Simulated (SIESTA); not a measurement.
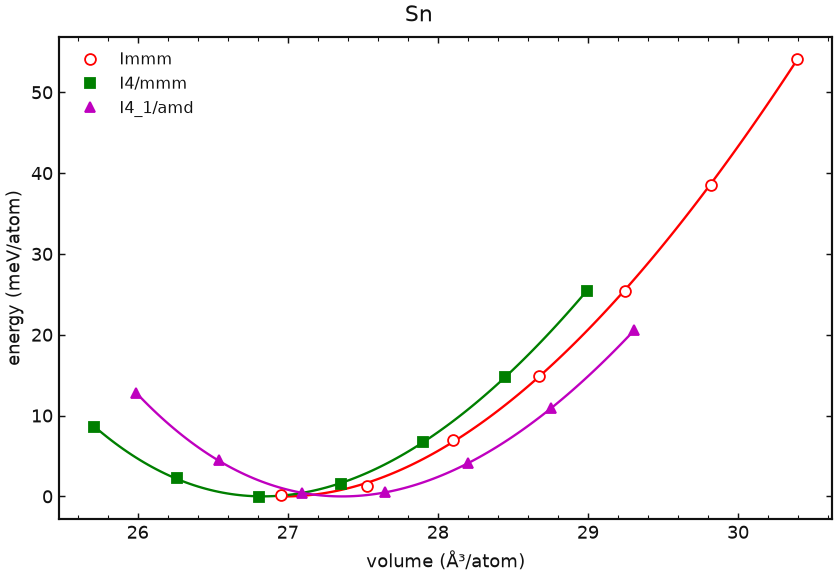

Plotted: energy against volume, with one curve for each structure, for Sn. Each energy curve has its own zero, so the curves don't rank the structures.

Calculation (SIESTA 5.4.2): DFT in numerical atomic orbitals with pseudopotentials, no spin polarisation; energies at scaled volumes of the given cell, shape and fractions fixed, counted from the fit's minimum, third-order Birch-Murnaghan fit. Level: PBEsol.

- occupations: Fermi–Dirac
- smearing width: 0.05 eV
- potentials: PseudoDojo 0.4 standard, converted to PSML, two zetas on semicore shells

Settings that differ: Immm: k mesh 11×11×11; I4/mmm: k mesh 10×10×10; I4_1/amd: k mesh 9×9×9.

**Order the curves by fitted equilibrium volume, smallest first.**

I4/mmm 26.834, Immm 26.975, I4_1/amd 27.362 Å³/atom.

Limits of the calculation: the fit and the printed pressures may not fully agree, or the minimum may lie near the end of the range (Immm); mulliken charges mean little with such far-reaching orbitals; the atomic fractions, and in a volume scan the shape, are frozen while scaling, which makes layered, chain and framework solids too stiff.

The computed values:

Immm:
```json
{"volume (Å³/atom)": "26.95", "energy (meV/atom)": "0.14"}
{"volume (Å³/atom)": "27.53", "energy (meV/atom)": "1.27"}
{"volume (Å³/atom)": "28.10", "energy (meV/atom)": "7.01"}
{"volume (Å³/atom)": "28.67", "energy (meV/atom)": "14.93"}
{"volume (Å³/atom)": "29.25", "energy (meV/atom)": "25.45"}
{"volume (Å³/atom)": "29.82", "energy (meV/atom)": "38.57"}
{"volume (Å³/atom)": "30.39", "energy (meV/atom)": "54.09"}
```

I4/mmm:
```json
{"volume (Å³/atom)": "25.71", "energy (meV/atom)": "8.61"}
{"volume (Å³/atom)": "26.26", "energy (meV/atom)": "2.27"}
{"volume (Å³/atom)": "26.81", "energy (meV/atom)": "-0.05"}
{"volume (Å³/atom)": "27.35", "energy (meV/atom)": "1.58"}
{"volume (Å³/atom)": "27.90", "energy (meV/atom)": "6.77"}
{"volume (Å³/atom)": "28.45", "energy (meV/atom)": "14.72"}
{"volume (Å³/atom)": "28.99", "energy (meV/atom)": "25.47"}
```

I4_1/amd:
```json
{"volume (Å³/atom)": "25.99", "energy (meV/atom)": "12.78"}
{"volume (Å³/atom)": "26.54", "energy (meV/atom)": "4.44"}
{"volume (Å³/atom)": "27.10", "energy (meV/atom)": "0.39"}
{"volume (Å³/atom)": "27.65", "energy (meV/atom)": "0.48"}
{"volume (Å³/atom)": "28.20", "energy (meV/atom)": "4.17"}
{"volume (Å³/atom)": "28.76", "energy (meV/atom)": "10.91"}
{"volume (Å³/atom)": "29.31", "energy (meV/atom)": "20.56"}
```

Cost: 3 timed runs behind this (PBEsol equation of state) needed 2.8 to 14 min of wall time each, on one thread of various Arm Neoverse and Intel Xeon processors. The hosts were shared, so the times are rough.
